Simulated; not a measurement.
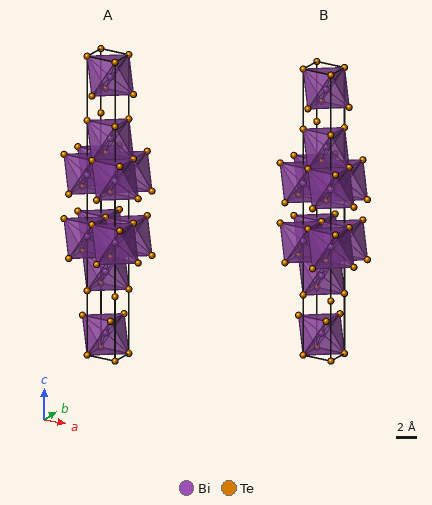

Two geometries of solid Bi2Te3 (set up in R-3m): one is the relaxed structure, the other was perturbed away from it. Style: polyhedral. Shown: the conventional cell (3 times the calculation's cell), slightly off an axis. Lengths and directions refer to the drawn axes.

The calculation used an electronic-structure code, DFT PBEsol, scalar-relativistic, plane waves, PAW. Set-up: plane-wave cutoff 420 eV; k-point mesh 12 × 12 × 12; occupations gaussian; smearing width 0.01 eV; no spin polarisation.

> Which one is perturbed?

Structure A is the perturbed one. The volume is changed by +6.0 %. The cell's shape and the atoms are relaxed at that volume. The drawn cell changes as follows: a = b 4.381 → 4.412 Å (+0.7 %), c 30.323 → 31.686 Å (+4.5 %); the volume changes by +6.0 %. The largest moves relative to the cell, 0.16 Å, are those of Te atoms. Largest moves by element: Te 0.16 Å, Bi 0.08 Å. Among the bonded contacts that change: Bi–Te 3.235 → 3.258 Å, Bi–Te 3.061 → 3.069 Å. The space group stays R-3m (No. 166). The energy rises by 9.3 meV per atom. The pressure goes from 0.0 to −1.2 GPa.

Wall time of the runs with 5 atoms in the input: PBEsol fixed-volume relaxation, 3.9 min on 2 threads of Intel Xeon Platinum 8259CL (Skylake/Cascade Lake); PBEsol cell relaxation, 5.8 min on one thread of AMD EPYC 7R43 (Zen 3). Each time covers all that its run computed. The hosts were shared with other jobs. The program was a development build.
